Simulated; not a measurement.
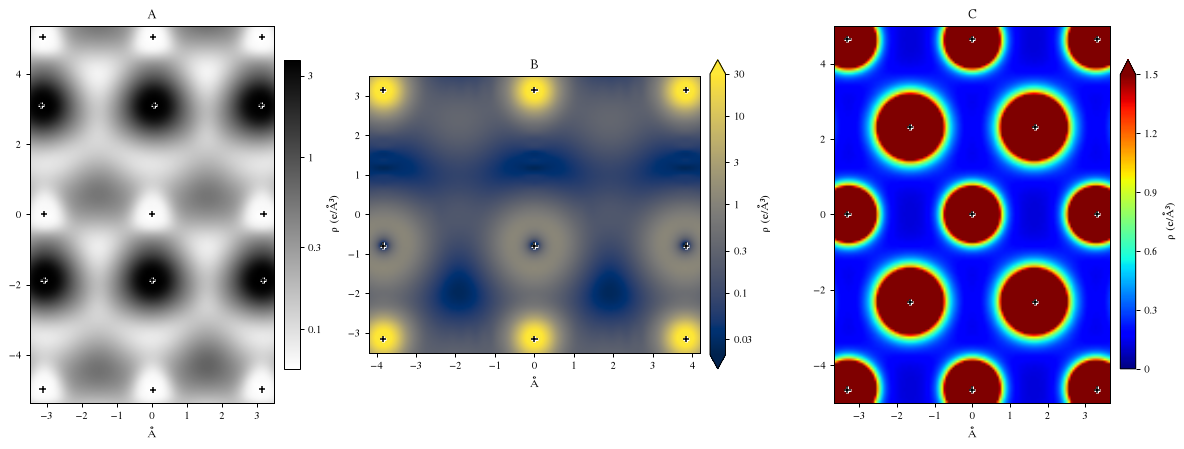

The valence pseudo-density of 3 systems, each on a plane through atoms (crosses mark nuclei in the plane).

These are results of an electronic-structure code, DFT PBE, scalar-relativistic, plane waves, PAW, not measurements.

System 1: ZnS, the (100) plane of the conventional cell. Space group P6₃mc; a cell that goes back to a database of computed crystals (as listed there, or changed since), not necessarily the ambient phase.

System 2: MnHg, the (11̄0) plane of the conventional cell. Space group P4/mmm; computed pressure about 2 GPa in this cell; spin-polarised.

```cif
data_structure
_symmetry_space_group_name_H-M 'P 1'
_symmetry_Int_Tables_number 1
_cell_length_a 3.2880
_cell_length_b 3.2880
_cell_length_c 3.3130
_cell_angle_alpha 90.000
_cell_angle_beta 90.000
_cell_angle_gamma 90.000
_cell_volume 35.82
loop_
_atom_site_label
_atom_site_type_symbol
_atom_site_fract_x
_atom_site_fract_y
_atom_site_fract_z
_atom_site_occupancy
Mn1 Mn 0.50000 0.50000 0.50000 1
Hg1 Hg 0.00000 0.00000 0.00000 1
```

System 3: Al16N17 (cell with a defect), the (010) plane of the calculation cell. The program warned that a starting moment wasn't kept; spin-polarised.

```
CELL_PARAMETERS angstrom
3.13021 -5.42168 0.00000
-6.26042 0.00000 0.00000
0.00000 0.00000 -10.03609
ATOMIC_POSITIONS crystal
Al 0.33463 0.16375 0.24911
Al 0.33085 0.12967 0.74061
Al 0.83029 0.16263 0.24922
Al 0.80622 0.13404 0.74413
Al 0.33589 0.66902 0.25236
Al 0.33720 0.67425 0.73582
Al 0.83320 0.66366 0.24537
Al 0.82749 0.65151 0.74945
Al 0.16649 0.33788 0.01570
Al 0.16412 0.32537 0.49548
Al 0.66450 0.32861 0.99920
Al 0.66730 0.33003 0.49666
Al 0.16839 0.83378 0.99723
Al 0.16088 0.82608 0.49504
Al 0.66582 0.83169 0.99795
Al 0.66907 0.82677 0.49603
N 0.33599 0.16743 0.06127
N 0.33308 0.16045 0.55438
N 0.82840 0.16391 0.06149
N 0.83161 0.16073 0.55669
N 0.33935 0.67701 0.06748
N 0.33231 0.66097 0.54998
N 0.83326 0.66402 0.05473
N 0.83170 0.65962 0.55857
N 0.16575 0.33021 0.30672
N 0.18090 0.40506 0.83524
N 0.66744 0.33208 0.30847
N 0.65548 0.31308 0.80610
N 0.16367 0.83118 0.30810
N 0.16097 0.80783 0.80576
N 0.67011 0.83084 0.30886
N 0.64684 0.80525 0.80616
N 0.08310 0.15451 0.82162
```

Question: Which map belongs to which system?

Answer: Panel A is system 3, Al16N17: the plane holds Al and N. Panel B is system 1, ZnS: the plane holds Zn and S. Zn–S (2.36 Å): the density is about 0.48 e/Å³ at the midpoint. Panel C is system 2, MnHg: the plane holds Mn and Hg. Mn–Hg (2.85 Å): ρ at the midpoint is about 0.25 e/Å³.

Wall time of the runs: PBE single point (2 atoms), 23 s on one thread of Arm Neoverse V2; PBE cell relaxation (4 atoms), 35 s on one thread of Arm Neoverse V2; PBE relaxation (33 atoms), 6 min on 4 threads of Arm Neoverse V1. Launch command of the longest: `dft run input.yaml --threads 4 --pin off --max-ram 8192MiB --backend cpu --events-out ev --progress --plain --runs-dir out`. The times give a sense of scale, and aren't a controlled comparison. The hosts were shared, so the times are rough. The program was a development build.
